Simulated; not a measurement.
**VGa$_{6}$P$_{8}$ (cell with a defect): density, localisation and related maps**

```xyz
15
Lattice="-5.5051 5.5051 0.0000 -5.5051 0.0000 5.5051 0.0000 5.5051 5.5051" Properties=species:S:1:pos:R:3 pbc="T T T"
V    -2.7526    5.5051    2.8267
Ga   -8.1892    8.1888    5.4905
Ga  -10.9413   10.9418   10.9956
Ga   -5.5740    5.5735    5.4905
Ga   -8.3261    8.3266   10.9956
Ga   -8.2577    5.5051    2.7696
Ga   -5.5051    8.2577    8.2226
P    -9.5155    6.7629    6.9674
P    -6.9999    4.2473    6.9674
P    -6.8191    6.9437    4.0252
P    -9.6963    9.5717    9.5303
P    -4.1362    4.1215    4.1524
P    -6.8740    6.8888    9.6575
P    -6.8878    9.6404    6.8768
P    -4.1224    6.8750    6.8768
```

Spin-polarised.

Computed with DFT PBE, scalar-relativistic, plane waves, PAW.

In a PAW calculation such maps are meaningful between the atoms, not at the nuclei.

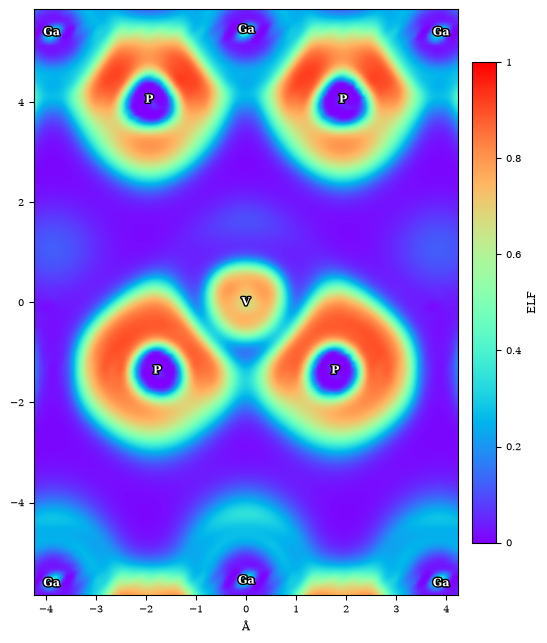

Figure 1. ELF on the (011̄) plane of the calculation cell.

Q: Interpret the plot.

A:
- Atoms in the plane: V, Ga and P.
- V–P (2.24 Å): the ELF peaks at about 0.85 in the valence shell of P, 0.8 Å from its nucleus, and is about 0.60 at the midpoint.
- The features right at V lie inside the PAW spheres, where the map follows smoothed inner orbitals and isn't to be read closely.

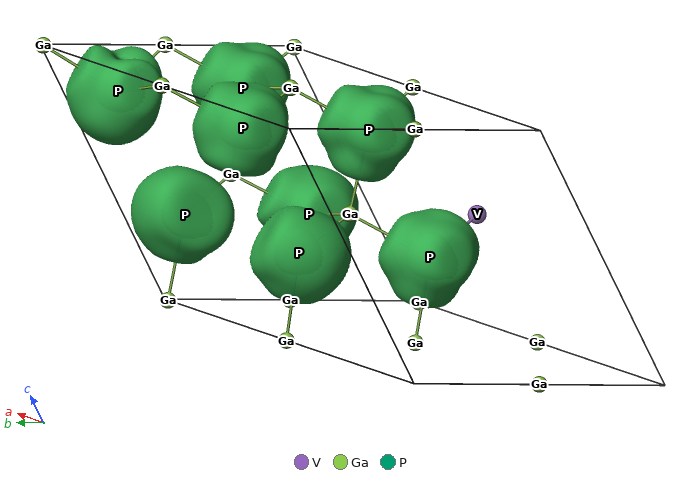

Figure 2. Isosurface of the ELF at 0.65 (green), seen at an oblique angle. Only the valence region is drawn (cores and ρ < 0.01 e/Å³ removed). Sticks mark near contacts.

Q: What do the ELF domains correspond to?

A: The surface consists of eight regions on P in which the atom's valence shell and bonds are merged, counted in one cell of 15 atoms. Regions shared between cells count once. Profiles from the grid: Ga–P (2.36 Å): the ELF peaks at about 0.90 in the valence shell of P, 0.8 Å from its nucleus, and is about 0.75 at the midpoint.

Q: Does the calculation make it a metal, or give it a gap?

A: It has no gap at the Fermi level in this calculation.

A run of the PBE relaxation behind this (15 atoms in its input) needed 26 s of wall time on 4 threads of AMD EPYC 9R45 (Zen 5), with a peak memory of 1.3 GiB. The command was `dft run input.yaml --threads 4 --pin off --max-ram 8192MiB --backend cpu --events-out ev --progress --plain --runs-dir out`. The host was shared, and the program was a development build.
